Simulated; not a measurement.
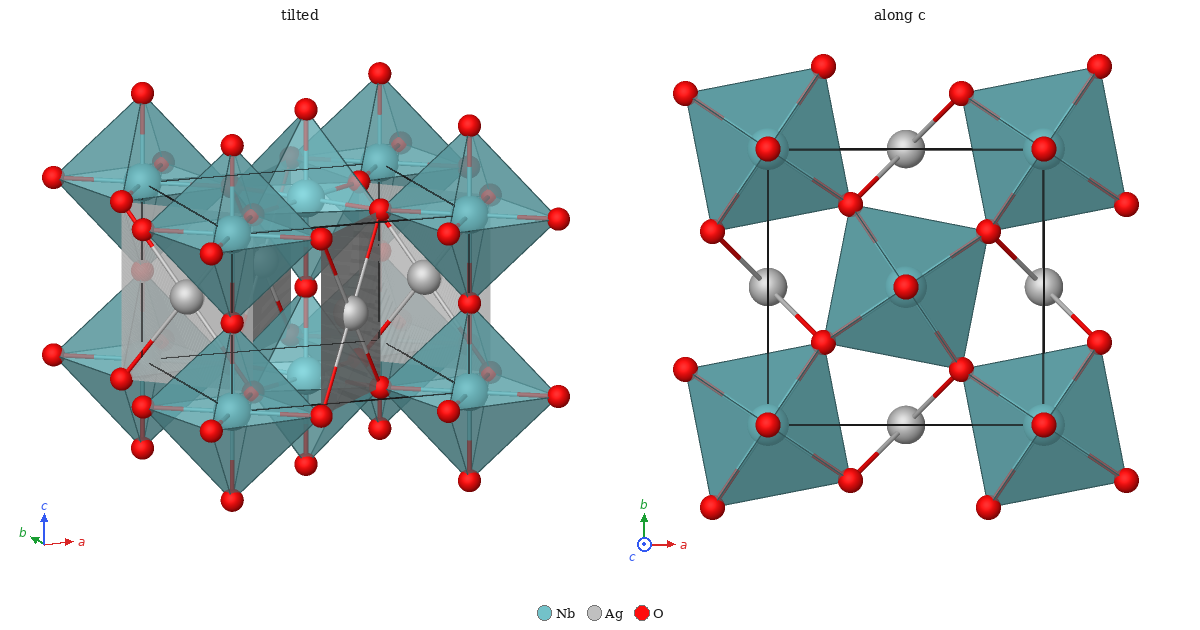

The image is a polyhedral drawing of a crystal, viewed slightly off an axis and along the c axis. The edges of the conventional unit cell are marked. A few atoms beyond the faces are included.

NbAgO3, space group P4/mbm (No. 127), a = 5.535 Å, b = 5.535 Å, c = 3.967 Å, α = 90.00°, β = 90.00°, γ = 90.00°. The model was built from a structure listed in the Materials Project. Earlier steps of the study may have refined or changed the cell and positions. It went into a calculation with the program.

This one geometry was computed with an electronic-structure code (DFT, plane waves, PAW) at six levels of theory: LDA, PBE with spin-orbit coupling, PBE, HSE06, LC-wPBE and PBE0. It was relaxed beforehand with r2SCAN.

### Which level gives the highest pressure at this volume, and what does that say about its equilibrium volume?

Highest: PBE with spin-orbit coupling (4.8 GPa) and PBE (4.8 GPa), which points to the largest equilibrium volume. Lowest, with the smallest volume: LDA (-7.4 GPa). Levels within 0.5 GPa of each other can't be told apart.

### How does the band gap change with the level of theory?

LDA: a gap of 0.98 eV, direct; PBE with spin-orbit coupling: a gap of 1.01 eV, direct; PBE: a gap of 1.06 eV, direct; HSE06: a gap of 2.35 eV, direct; PBE0: a gap of 3.07 eV, direct; LC-wPBE: a gap of 7.41 eV, direct.

### Collect the results in a table.

| level | cutoff (eV) | k-mesh of the run's cell | gap (eV) | pressure (GPa) |
| --- | --- | --- | --- | --- |
| LDA | 420 | 6×6×6 | 0.98 | -7.4 |
| PBE with spin-orbit coupling | 420 | 6×6×6 | 1.01 | 4.8 |
| PBE | 420 | 6×6×6 | 1.06 | 4.8 |
| HSE06 | 420 | 4×4×4 | 2.35 | -1.9 |
| LC-wPBE | 420 | 4×4×4 | 7.41 | -4.8 |
| PBE0 | 420 | 4×4×4 | 3.07 | -2.0 |

Gaps are taken on the k-mesh, the band path or extra points of each run.

Run times: 6 timed runs behind this (inputs of 10 atoms) took 6.1 s to 2 min of wall time each (median 52 s), on 4 threads of Intel Xeon Platinum 8259CL (Skylake/Cascade Lake). For example: LDA single point, 6.1 s; PBE band structure, 8.1 s; LC-wPBE single point, 69 s; HSE06 single point, 2 min; PBE0 single point, 2 min. Launch command: `dft run input.yaml --threads 4 --pin off --max-ram 7372MiB --backend cpu --events-out ev --progress --plain --runs-dir out`. Each time covers all that its run computed. The hosts were shared with other jobs. The program was a development build.
